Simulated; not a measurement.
A series of calculations on Pt

## 1. Scan

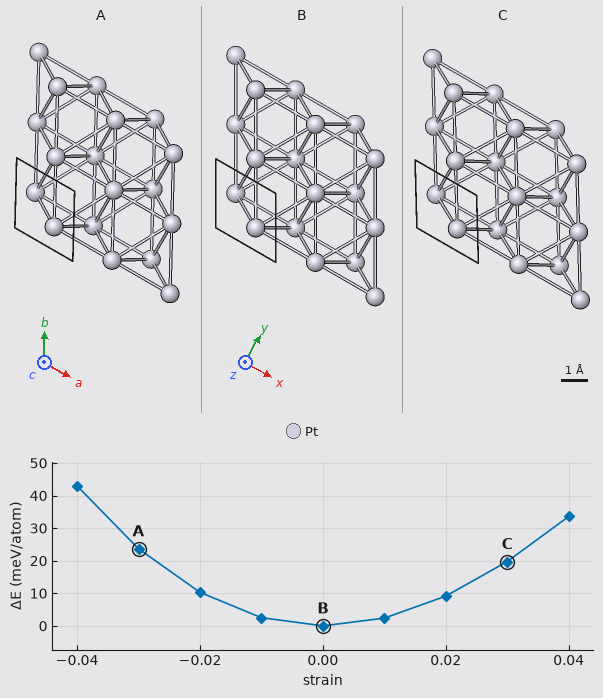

Solid Pt (P6_3/mmc): the cell is strained along x and oppositely along y, with the atoms kept at their fractional coordinates. x, y and z are the Cartesian axes of the input. The lettered frames are marked on the plot. Style: ball-and-stick. Shown: the cell of the calculation, repeated 3 × 3 × 1 with one cell outlined, along the c axis.

All numbers below come from DFT PBEsol, scalar-relativistic, plane waves, PAW. Set-up: plane-wave cutoff 420 eV; k-point mesh 24 × 24 × 14; occupations gaussian; smearing width 0.15 eV; no spin polarisation. Energies (free energies at the smearing named) are counted from the relaxed crystal.

Q: Read off the main features of the energy profile.

A: Of the computed points the lowest is at the strain 0.00, 0.0 meV/atom. The curvature at zero strain, (1/V) d²E/dε², is about 510 GPa; it is C₁₁ + C₂₂ − 2C₁₂ with clamped ions. The distortion takes the space group from P6_3/mmc to Cmcm. At the strain −0.04 the cell of the drawing goes a 2.725 → 2.616 Å, b 2.725 → 2.781 Å, γ 120.0° → 118.1°.

The computed points:

| strain | ΔE (meV/atom) |
| --- | --- |
| −0.040 | 43.0 |
| −0.030 | 23.7 |
| −0.020 | 10.3 |
| −0.010 | 2.5 |
| 0.000 | 0.0 |
| 0.010 | 2.4 |
| 0.020 | 9.1 |
| 0.030 | 19.7 |
| 0.040 | 33.6 |

## 2. Scan

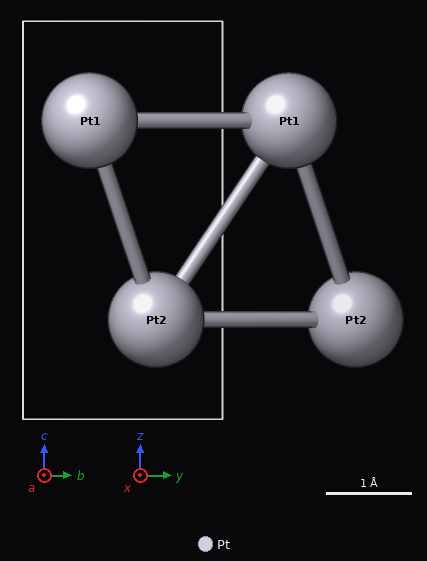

A crystal of Pt (P6_3/mmc): the cell is strained in shear in the yz plane, with the atoms kept at their fractional coordinates. x, y and z are the Cartesian axes of the input. The picture shows the reference cell. The picture is a ball-and-stick view of the cell of the calculation, repeated 2 × 2 × 1 with one cell outlined, seen along the a axis.

Theory: DFT PBEsol, scalar-relativistic, plane waves, PAW. Set-up: plane-wave cutoff 420 eV; k-point mesh 24 × 24 × 14; occupations gaussian; smearing width 0.15 eV; no spin polarisation. Energies (free energies at the smearing named) are counted from the relaxed crystal.

Input file:
```yaml
crystal:
  lattice:
    - [2.7251696197, 0.0, 0.0]
    - [-1.3625848098, 2.3600661203, 0.0]
    - [0.0, 0.0, 4.7068056347]
  atoms:
    - { symbol: Pt, position: [0.6666666667, 0.3333333333, 0.75] }
    - { symbol: Pt, position: [0.3333333333, 0.6666666667, 0.25] }
basis:
  ecutwfc: 420
kpoints:
  mp_grid: { grid: [24, 24, 14] }
hamiltonian:
  xc: pbesol
scf:
  occupations: { method: gaussian, width: 0.15 }
output:
  forces: true
  stress: true
  eigenvalues: true
  write_density: true
  write_potential: true
  elf: true
  volumetric_format: npy
```

Command:
```bash
dft run input.yaml --threads 1 --pin off --max-ram 2560MiB --backend cpu --events-out ev --progress --plain --runs-dir out
```

**Give the energy at each point (the strain: −0.040, −0.030, −0.020, −0.010, 0.000, 0.010, 0.020, 0.030, 0.035, 0.040).**

```csv
engineering shear strain,energy change (meV/atom)
−0.040,1.66
−0.030,0.93
−0.020,0.41
−0.010,0.10
0.000,0.00
0.010,0.10
0.020,0.41
0.030,0.93
0.035,1.27
0.040,1.66
```

Points that are alike by symmetry were computed once.

The lowest computed point lies at the strain 0.00 (0.00 meV/atom). The curvature at zero strain, (1/V) d²E/dε², is about 22 GPa; it is C₄₄ with clamped ions. The distortion takes the space group from P6_3/mmc to C2/m. At the strain −0.04 the cell of the drawing goes c 4.707 → 4.708 Å, α 90.0° → 92.0°.

## 3. Vibrations

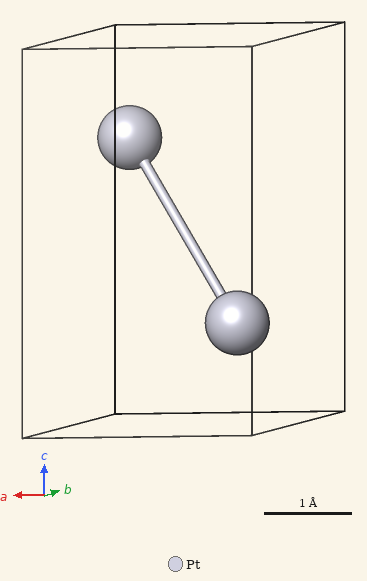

Lattice vibrations of solid Pt relaxed at 35 GPa, at the zone centre. The picture is a ball-and-stick view of the cell of the calculation, seen from a free direction.

The calculation used DFT PBE, scalar-relativistic, plane waves, PAW.

The input:
```yaml
crystal:
  lattice:
    - [2.6830000768, 0.0, 0.0]
    - [-1.3415000384, 2.3235462249, 0.0]
    - [0.0, 0.0, 4.5437446391]
  atoms:
    - { symbol: Pt, position: [0.6666666667, 0.3333333333, 0.75] }
    - { symbol: Pt, position: [0.3333333333, 0.6666666667, 0.25] }
basis:
  ecutwfc: 420
kpoints:
  mp_grid: { grid: [18, 18, 10] }
hamiltonian:
  xc: pbe
scf:
  occupations: { method: fermi_dirac, width: 0.15 }
output:
  eigenvalues: true
phonons:
  method: dfpt
  eigenvectors: true
```

Launched with:
```bash
dft run input.yaml --threads 1 --pin off --max-ram 3072MiB --backend cpu --events-out ev --progress --plain --runs-dir out
```

The frequencies depend somewhat on the k-mesh and the smearing.

Q: Which optical modes does it have, at what frequencies, and is it stable there?

A: The calculation's cell holds 2 atoms, so there are 3 optical modes, in 2 levels. The optical modes span E₂g + B₁g. No level is unstable.

```
level  symmetry  frequency (cm⁻¹)      activity
    1       E₂g                54  Raman-active
    2       B₁g               225        silent
```

The displacement patterns (one member of each degenerate set):

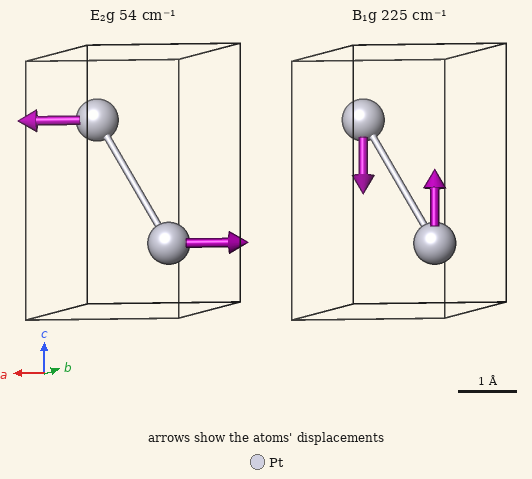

## 4. Vibrations

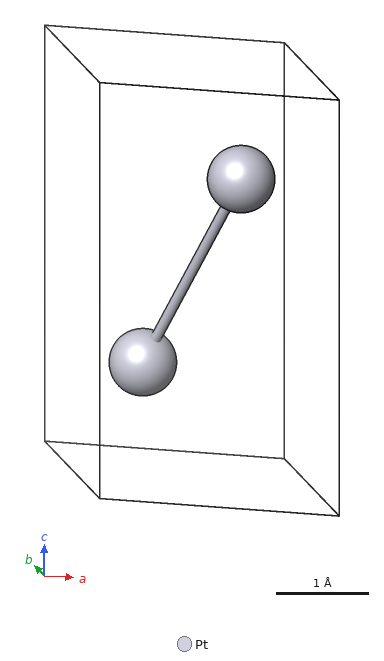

Lattice vibrations of crystalline Pt relaxed at 7 GPa, space group P6₃/mmc (No. 194), at the zone centre. A ball-and-stick model of the cell of the calculation, seen slightly off an axis.

All numbers below come from an electronic-structure code, DFT PBE, scalar-relativistic, plane waves, PAW. Set-up: plane-wave cutoff 420 eV; k-point mesh 18 × 18 × 10; occupations fermi dirac; smearing width 0.15 eV; target pressure 7 GPa; no spin polarisation.

The frequencies depend somewhat on the k-mesh and the smearing.

Give the spectrum at this point.

The calculation's cell holds 2 atoms, so there are 3 optical modes, in 2 levels. The optical modes span E₂g + B₁g. No level is unstable.

```
level  symmetry  frequency (cm⁻¹)      activity
    1       E₂g                38  Raman-active
    2       B₁g               182        silent
```

The displacement patterns (one member of each degenerate set):

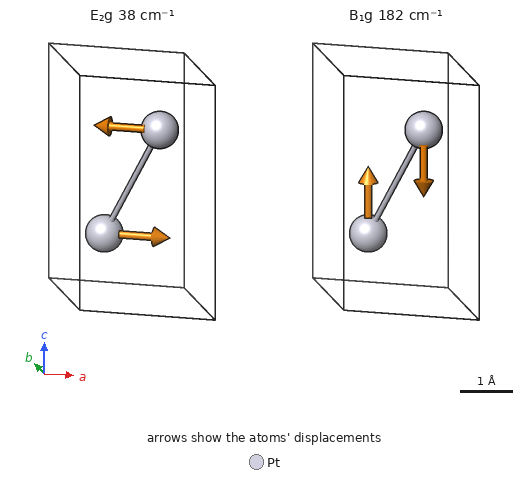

## 5. One mode

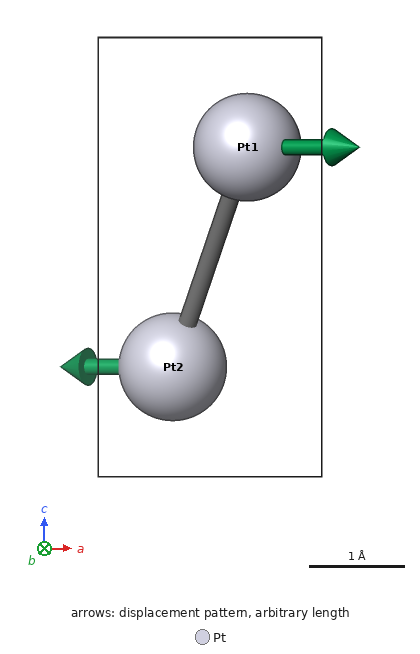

One vibrational mode of crystalline Pt relaxed at 18 GPa at the zone centre. The green arrows are the displacements of the atoms (eigenvector over the root of the mass), of arbitrary overall length and sign. The picture is a ball-and-stick view of the cell of the calculation, seen along the b axis.

Theory: DFT PBE, scalar-relativistic, plane waves, PAW. Set-up: plane-wave cutoff 420 eV; k-point mesh 18 × 18 × 10; occupations fermi dirac; smearing width 0.15 eV; target pressure 18 GPa; no spin polarisation.

The frequencies depend somewhat on the k-mesh and the smearing.

What mode is this, and where does it lie in the spectrum?

Answer. This is the E₂g mode (doubly degenerate; one member of the set is drawn) at 45 cm⁻¹, the lowest optical level, Raman-active by symmetry. All motion is along a; atoms of one kind move against one another, with no net shift of their sublattice.

Wall time of the runs, where recorded: PBEsol single point (14 runs, 2 atoms), 27 s to 2 min each on one thread of Arm Neoverse N1; PBE phonon run (3 runs), 83 to 86 s each on one thread of Arm Neoverse V1. The times give a sense of scale, and aren't a controlled comparison. The hosts were shared, so the times are rough. The program was a development build.
